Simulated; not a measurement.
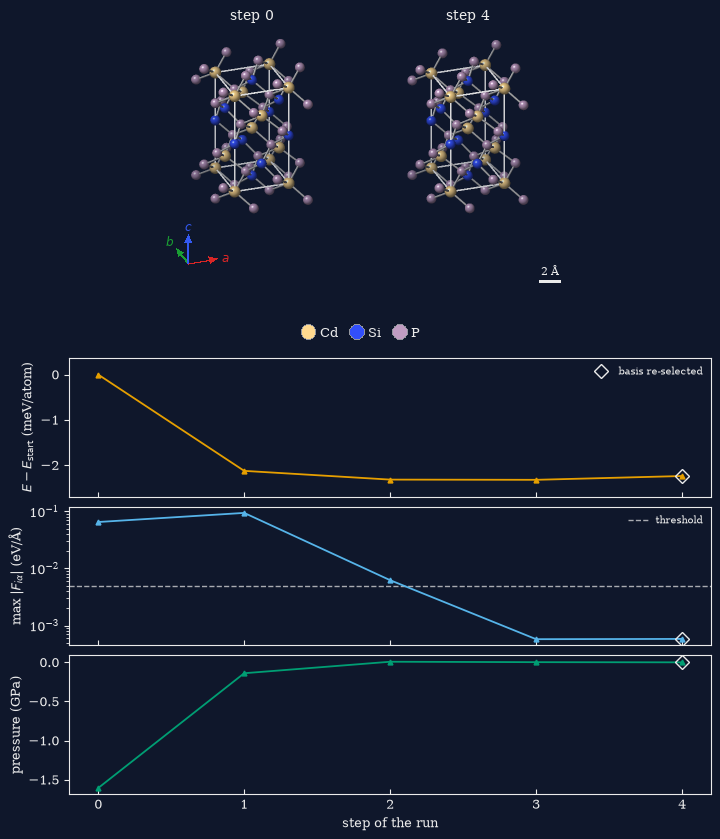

First and last geometry of a relaxation of solid CdSiP2 (built on the database structure type), with the history of the run. A ball-and-stick model of the conventional cell (2 times the calculation's cell), seen from a free direction. Lengths and directions refer to the drawn axes.

Level of theory: DFT, r2SCAN, plane waves, PAW. Set-up: plane-wave cutoff 500 eV; k-point mesh 6 × 6 × 6; occupations fermi dirac; smearing width 0.02 eV; no spin polarisation; cell and atoms relaxed; force threshold 0.005 eV/Å.

Question: What do the curves and the structures tell?

Answer: It converged. After 3 accepted moves (4 points after the start) the energy has fallen by 2.2 meV per atom. The largest force component goes from 0.065 to 0.00058 eV/Å. Pressure: −1.61 GPa at the start and 0.00 GPa at the end. The SCF was repeated once at an unchanged geometry on a basis and grid sized afresh for the cell, which shifted the energy by 0.1 meV per atom at most. The atoms keep their places relative to the cell (all moves are under 0.005 Å). Cell: a = b 5.724 → 5.694 Å (−0.5 %), c 10.579 → 10.484 Å (−0.9 %). Volume −2.0 %. Near-neighbour distances that change, for instance: P–Si 2.273 → 2.256 Å, Cd–P 2.581 → 2.567 Å. The space group stays I-42d (No. 122).

Run time: the r2SCAN relaxation behind this (8 atoms in its input) took 46 s of wall time on 4 threads of AMD EPYC 7R43 (Zen 3), with a peak memory of 1.1 GiB. Launch command: `dft run input.yaml --threads 4 --pin off --max-ram 5529MiB --backend cpu --events-out ev --progress --plain --runs-dir out`. The host was shared with other jobs. The program was a development build.
